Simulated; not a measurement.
```xyz
8
Lattice="5.6532 0.0000 0.0000 0.0000 5.6532 0.0000 0.0000 0.0000 5.6532" Properties=species:S:1:pos:R:3 pbc="T T T"
In    2.8266    0.0000    0.0000
In    0.0000    2.8266    0.0000
In    0.0000    0.0000    2.8266
In    2.8266    2.8266    2.8266
As    0.0000    0.0000    0.0000
As    2.8266    2.8266    0.0000
As    2.8266    0.0000    2.8266
As    0.0000    2.8266    2.8266
```

Space group Fm-3m; a cell that goes back to a database of computed crystals (as listed there, or changed since), not necessarily the ambient phase; PAW files of the earlier set (soft_1).

All numbers below come from DFT PBEsol, scalar-relativistic, plane waves, PAW.

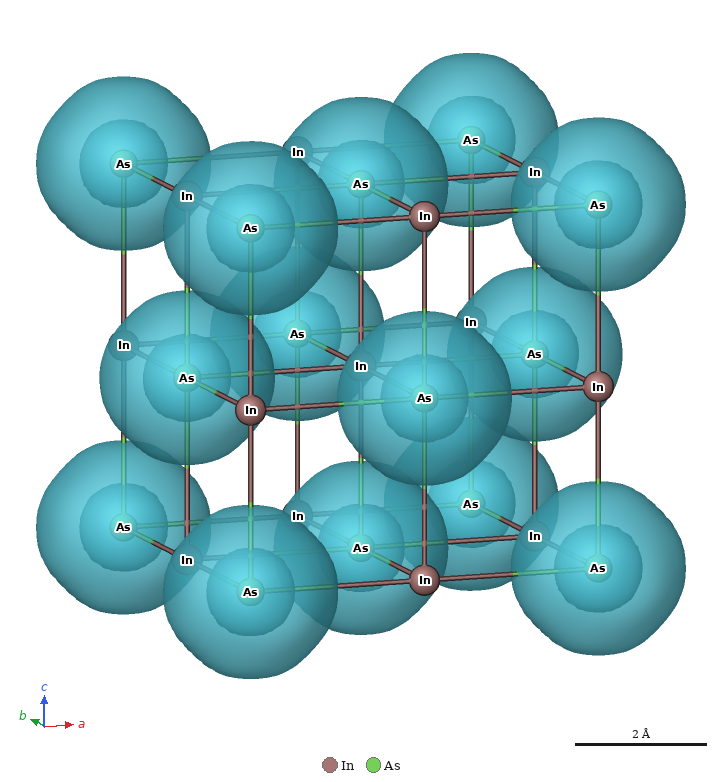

InAs. Isosurface of the electron localisation function at 0.55 (cyan), seen slightly off an axis. Core shells and regions of very low density are left out. Sticks mark near contacts.

**Where are the electrons localised?**

At this value the surface marks out four regions wrapped around As (the valence shell of each), counted in one cell of 8 atoms. Regions shared between cells count once.

Values along some short contacts:
In–As (2.83 Å): the ELF is about 0.45 at the midpoint and 0.25 at its lowest between the atoms.

**Does the calculation make it a metal, or give it a gap?**

It is metallic or semimetallic at this level of theory: no gap opens.

The PBEsol single point behind this (2 atoms in its input) took 12 s of wall time on one thread of Arm Neoverse N1, with a peak memory of 0.36 GiB. The command was `dft run input.yaml --threads 1 --pin off --max-ram 2048MiB --backend cpu --events-out ev --progress --plain --runs-dir out`. The host was shared, and the program was a development build.
